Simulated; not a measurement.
# Geometry relaxation, with input and output: WS₂ (part 2 of 2)

The same run, continued: WS₂ (P6₃/mmc, 6 atoms in the cell); DFT PBE, scalar-relativistic, plane waves, PAW, no spin polarisation; cutoff 420 eV, 12×12×4 k-mesh, Gaussian smearing of 0.02 eV. The structure derives from a Materials Project entry. It belongs to a series of runs on one base structure; here: relaxed at 8 GPa.

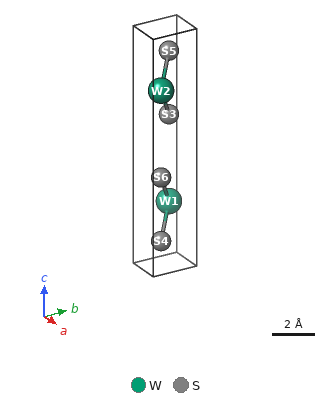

*The geometry at step 3 of the log (ball-and-stick view of the cell of the calculation, seen slightly off an axis; atoms are numbered from 1 in the order of the input).*

```
basis re-selected at this cell: Δ(F+E_penalty+E_count) = -1.512e-4 eV, ΔP = -0.002 GPa vs the last step (what re-selecting the basis moved, of the pressure what is left beyond the Pulay correction that the steps carried, after the strain that the cell walked since its last selection, with what the two solves' SCF thresholds leave and, on support functions, any second-order correction that the steps lacked; it is no measure of the basis error at this ecutwfc). The dense FFT grid was sized anew with the basis: this SCF ran on 24×24×80 points, the steps before it on 24×24×81, so part of this shift can come from that change (see relax.cell in the input reference). This SCF's stress stands 6.41e-2 GPa from its target on what of the cell is left free (relax.cell.stress_tol is 8.00e-2 GPa) and its largest allowed force component is 3.65e-3 eV/Å (relax.f_tol is 8.00e-3 eV/Å): within both
SCF converged after 6 iterations
Free energy (F): -24382.519611 eV
Harris-Foulkes:  -24382.519611 eV  (|F-HF|=7.28e-11)
Internal energy: -24382.519611 eV  (E = F + TS)
E sigma→0 (E₀):  -24382.519611 eV
Fermi energy:    13.385719 eV
--- Per-component energies (eV) ---
  E_band       = -314.222552
  E_kinetic    = 1338.477492
  E_local      = -3099.993331  (includes V_loc(G=0)·N_el)
  E_nonlocal   = 115.066665
  E_hartree    = 1218.046414
  E_xc         = -926.751333
  E_vxc        = -833.403585  (∫ρ·V_xc dr)
  E_paw        = -19526.530044  (= ΣΔE_a)
  E_vpaw       = -270.462394  (= ΣTr[D̂ρ^β])
  E_aug_tail   = -0.000129  (compensation charges beyond the density's cutoff)
  E_ewald      = -3500.835344
  E_smearing   = -0.000000  (= −TS)
  E_closure    = 0.000000  (closes the sum)
  Σ components = -24382.519611   (vs F -24382.519611, Δ=0.00e0)
--- Forces (eV/Å), atoms counted from 1 ---
  atom   1  W      0.00000000    -0.00000000     0.00000000
  atom   2  W      0.00000000     0.00000000     0.00000000
  atom   3  S     -0.00000000    -0.00000000     0.00364510
  atom   4  S      0.00000000     0.00000000     0.00364510
  atom   5  S     -0.00000000    -0.00000000    -0.00364510
  atom   6  S      0.00000000     0.00000000    -0.00364510
  max |Σ_I F_I| component: 1.39e-17 eV/Å
--- Stress (GPa, compression-positive) ---
        8.044330       0.000000       0.000000
        0.000000       8.044330       0.000000
        0.000000       0.000000       7.935880
  P = ⅓ Tr σ = 8.0082 GPa (80.082 kbar)
--- Band table (eV; the first three rows and the last of 57) ---
  k-point 0: bands = ["-61.6121", "-61.6121", "-25.9378", "-25.9377", "-25.7251", "-25.7251", "-25.7251", "-25.7251", "-2.9847", "-2.5620", "-1.5187", "-0.7490", "4.8620", "6.4152", "8.6594", "9.4256", "9.4256", "9.4535", "9.4535", "10.6626", "10.6626", "10.7693", "10.7693", "11.5053", "11.7883", "13.0369", "15.1811", "15.1811", "15.2364", "15.2364", "15.2543", "15.2543"]
  k-point 1: bands = ["-61.6121", "-61.6121", "-25.9378", "-25.9377", "-25.7251", "-25.7251", "-25.7251", "-25.7251", "-2.9398", "-2.6515", "-1.3834", "-0.8506", "5.0376", "6.0882", "9.0678", "9.4295", "9.4295", "9.4492", "9.4492", "10.6781", "10.6781", "10.7536", "10.7536", "10.8063", "12.3114", "12.9670", "15.1834", "15.1834", "15.2257", "15.2257", "15.2993", "15.2993"]
  k-point 2: bands = ["-61.6121", "-61.6121", "-25.9378", "-25.9378", "-25.7251", "-25.7251", "-25.7251", "-25.7251", "-2.8148", "-2.8148", "-1.1031", "-1.1031", "5.5032", "5.5032", "9.4391", "9.4391", "9.4391", "9.4391", "9.9035", "9.9035", "10.7158", "10.7158", "10.7158", "10.7158", "12.7380", "12.7380", "15.2017", "15.2017", "15.2017", "15.2017", "15.3964", "15.3964"]
  k-point 56: bands = ["-61.5875", "-61.5875", "-26.0255", "-26.0255", "-25.9868", "-25.9868", "-25.8521", "-25.8521", "-0.1066", "-0.1066", "-0.0898", "-0.0898", "6.2305", "6.2305", "6.6319", "6.6319", "7.6000", "7.6000", "7.8536", "7.8536", "9.2128", "9.2128", "9.6818", "9.6818", "12.1993", "12.1993", "14.3070", "14.3070", "15.3555", "15.3555", "16.3495", "16.3495"]
--- Relaxed structure (4 steps of the walk, 4 accepted, 1 SCFs on fresh bases) ---
  F+E_penalty+E_count = -24382.51961091 eV   max|allowed force component| = 3.645e-3 eV/Å   (the final SCF, on the basis selected at the relaxed cell)
  cell:  # Å, volume = 99.5580 Å³
    - [3.1257521792446696, -1.0937098522739343e-32, 5.527091242724351e-19]
    - [-1.5628760896223348, 2.706980793160454, -2.7635456213621876e-19]
    - [2.165395441289337e-18, -5.3561498811078125e-33, 11.7662118493966]
  atoms:
    - { symbol: W, position: [0.3333333333333333, 0.6666666666666666, 0.25] }
    - { symbol: W, position: [0.6666666666666666, 0.3333333333333333, 0.7500000000000001] }
    - { symbol: S, position: [0.3333333333333333, 0.6666666666666666, 0.6158942884742477] }
    - { symbol: S, position: [0.6666666666666666, 0.3333333333333333, 0.11589428847424771] }
    - { symbol: S, position: [0.3333333333333333, 0.6666666666666666, 0.8841057115257525] }
    - { symbol: S, position: [0.6666666666666666, 0.3333333333333333, 0.3841057115257524] }
```

### Trajectory as extended XYZ (Å, eV, eV/Å), 5 frames, from step=1 to step=5
```
6
Lattice="3.0795 0.0000 0.0000 -1.5397 2.6669 0.0000 0.0000 0.0000 12.0646" Properties=species:S:1:pos:R:3:forces:R:3 step=1 energy=-24382.23156 pressure_GPa=19.04
W     0.0000    1.7779    3.0162    0.0000   0.0000   0.0000
W     1.5397    0.8890    9.0485    0.0000   0.0000   0.0000
S     0.0000    1.7779    7.5159    0.0000   0.0000  -1.5641
S     1.5397    0.8890    1.4836    0.0000   0.0000  -1.5641
S     0.0000    1.7779   10.5810    0.0000   0.0000   1.5641
S     1.5397    0.8890    4.5487    0.0000   0.0000   1.5641
6
Lattice="3.1365 0.0000 0.0000 -1.5683 2.7163 0.0000 0.0000 0.0000 11.4752" Properties=species:S:1:pos:R:3:forces:R:3 step=2 energy=-24382.39055 pressure_GPa=6.99
W     0.0000    1.8109    2.8688    0.0000   0.0000   0.0000
W     1.5683    0.9054    8.6064    0.0000   0.0000   0.0000
S     0.0000    1.8109    7.0214    0.0000   0.0000   0.3998
S     1.5683    0.9054    1.2839    0.0000   0.0000   0.3998
S     0.0000    1.8109   10.1913    0.0000   0.0000  -0.3998
S     1.5683    0.9054    4.4537    0.0000   0.0000  -0.3998
6
Lattice="3.1293 0.0000 0.0000 -1.5646 2.7100 0.0000 0.0000 0.0000 11.7702" Properties=species:S:1:pos:R:3:forces:R:3 step=3 energy=-24382.53213 pressure_GPa=7.66
W     0.0000    1.8067    2.9426    0.0000   0.0000   0.0000
W     1.5646    0.9033    8.8277    0.0000   0.0000   0.0000
S     0.0000    1.8067    7.2505    0.0000   0.0000   0.0108
S     1.5646    0.9033    1.3654    0.0000   0.0000   0.0108
S     0.0000    1.8067   10.4048    0.0000   0.0000  -0.0108
S     1.5646    0.9033    4.5197    0.0000   0.0000  -0.0108
6
Lattice="3.1258 0.0000 0.0000 -1.5629 2.7070 0.0000 0.0000 0.0000 11.7662" Properties=species:S:1:pos:R:3:forces:R:3 step=4 energy=-24382.51946 pressure_GPa=8.01
W     0.0000    1.8047    2.9416    0.0000   0.0000   0.0000
W     1.5629    0.9023    8.8247    0.0000   0.0000   0.0000
S     0.0000    1.8047    7.2467    0.0000   0.0000   0.0036
S     1.5629    0.9023    1.3636    0.0000   0.0000   0.0036
S     0.0000    1.8047   10.4026    0.0000   0.0000  -0.0036
S     1.5629    0.9023    4.5195    0.0000   0.0000  -0.0036
6
Lattice="3.1258 0.0000 0.0000 -1.5629 2.7070 0.0000 0.0000 0.0000 11.7662" Properties=species:S:1:pos:R:3:forces:R:3 step=5 energy=-24382.51961 pressure_GPa=8.01
W     0.0000    1.8047    2.9416    0.0000   0.0000   0.0000
W     1.5629    0.9023    8.8247    0.0000   0.0000   0.0000
S     0.0000    1.8047    7.2467    0.0000   0.0000   0.0036
S     1.5629    0.9023    1.3636    0.0000   0.0000   0.0036
S     0.0000    1.8047   10.4026    0.0000   0.0000  -0.0036
S     1.5629    0.9023    4.5195    0.0000   0.0000  -0.0036
```

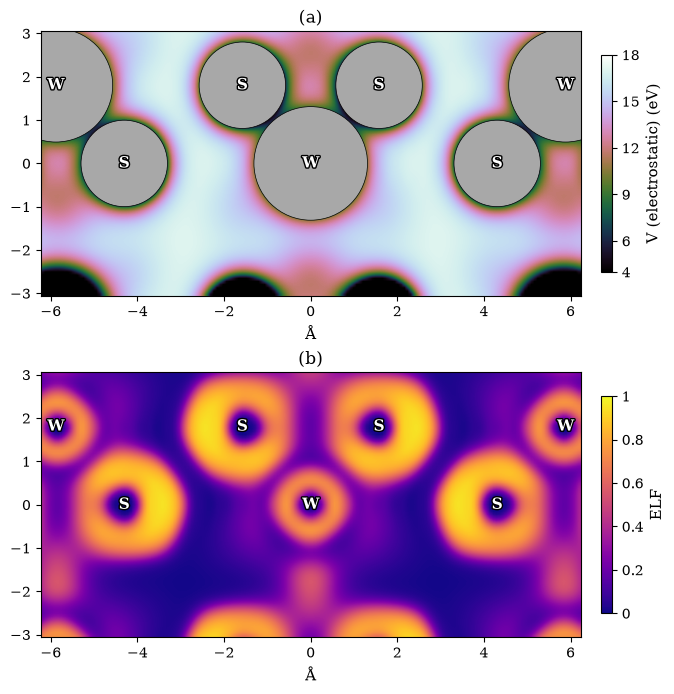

*(a) electrostatic potential (local pseudopotential plus Hartree) felt by an electron; (b) electron localisation function on the (110) plane of the conventional cell. Grey discs, where drawn, cover atomic cores.*

W–S (2.40 Å): the ELF is about 0.50 at the midpoint. The ELF has a maximum of about 0.55 in the space between the atoms. The strong features right at W lie inside the PAW spheres (semicore, d or f shells) and say nothing about bonding. Outside the cores the potential energy rises away from the atoms and is highest about 2.2 Å from the nearest atoms; outside the discs it spans about 12 eV, and its zero is arbitrary. The fields are those of the smooth PAW valence density.

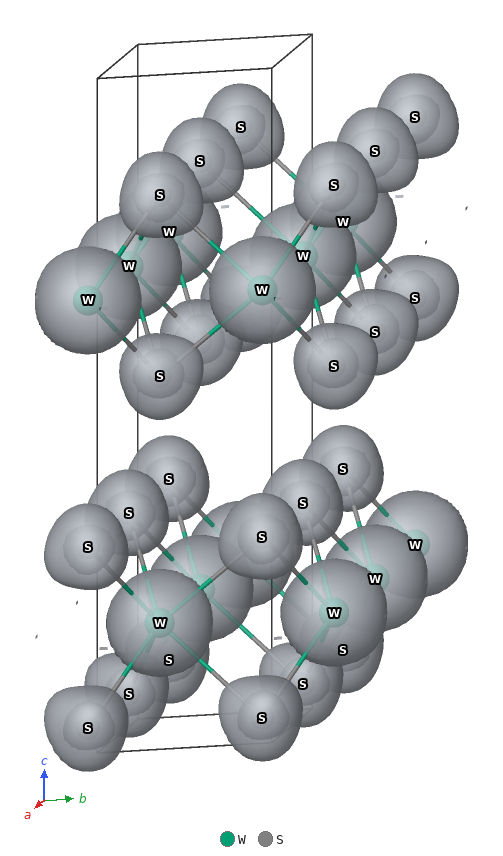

*Isosurface of the valence charge density (pseudo) at 1 e/Å³ (grey), seen slightly off an axis. Sticks mark near contacts. The outline is the cell set on symmetry axes.*

At this value the density breaks into separate islands; it holds about 45 % of the electrons treated as valence (semicore included). It is pinched off along the W–S (2.40 Å) contacts. On the grid the lowest density along these lines, outside the cores, is 0.64 e/Å³ (W–S, 2.40 Å).

This output came from the following input.

### The input
```yaml
crystal:
  lattice:
    - [3.0794520568, 0.0, 0.0]
    - [-1.5397260284, 2.6668837109, 0.0]
    - [0.0, 0.0, 12.0646306576]
  atoms:
    - { symbol: W, position: [0.3333333333, 0.6666666667, 0.25] }
    - { symbol: W, position: [0.6666666667, 0.3333333333, 0.75] }
    - { symbol: S, position: [0.3333333333, 0.6666666667, 0.6229709749] }
    - { symbol: S, position: [0.6666666667, 0.3333333333, 0.1229709749] }
    - { symbol: S, position: [0.3333333333, 0.6666666667, 0.8770290251] }
    - { symbol: S, position: [0.6666666667, 0.3333333333, 0.3770290251] }
basis:
  ecutwfc: 420
kpoints:
  mp_grid: { grid: [12, 12, 4] }
hamiltonian:
  xc: pbe
scf:
  occupations: { method: gaussian, width: 0.02 }
output:
  forces: true
  stress: true
  eigenvalues: true
  write_density: true
  write_potential: true
  elf: true
  volumetric_format: npy
relax:
  adjacent_minimum: "off"
  f_tol: 0.008
  max_steps: 50
  cell: { stress_tol: 0.08, p_target: 8.0 }
```

Run as:
```bash
dft run input.yaml --threads 1 --pin off --max-ram 2560MiB --backend cpu --events-out ev --progress --plain --runs-dir out
```

### Summary

```json
{"quantity": "outcome", "value": "converged"}
{"quantity": "space group (tolerance 0.01 Å)", "value": "P6₃/mmc (194)"}
{"quantity": "electrons treated", "value": "52"}
{"quantity": "free energy", "value": "−24382.5196 eV"}
{"quantity": "Fermi energy", "value": "13.386 eV"}
{"quantity": "gap on the k-point mesh", "value": "0.70 eV"}
{"quantity": "pressure", "value": "8.01 GPa"}
{"quantity": "final volume", "value": "99.56 Å³"}
{"quantity": "largest force (length of the vector) at the end", "value": "0.004 eV/Å"}
{"quantity": "final cell", "value": "a = 3.126 Å, b = 3.126 Å, c = 11.766 Å, α = 90.00°, β = 90.00°, γ = 120.00°"}
{"quantity": "hardware", "value": "1 thread of Arm Neoverse V2, 24 GiB of memory available, shared host"}
{"quantity": "wall time", "value": "48 s"}
{"quantity": "peak memory", "value": "0.45 GiB"}
```

### Notes

Spin–orbit coupling is left out, which matters for W. The cell was relaxed to the target pressure of the input; what is minimised is then the enthalpy E + pV.
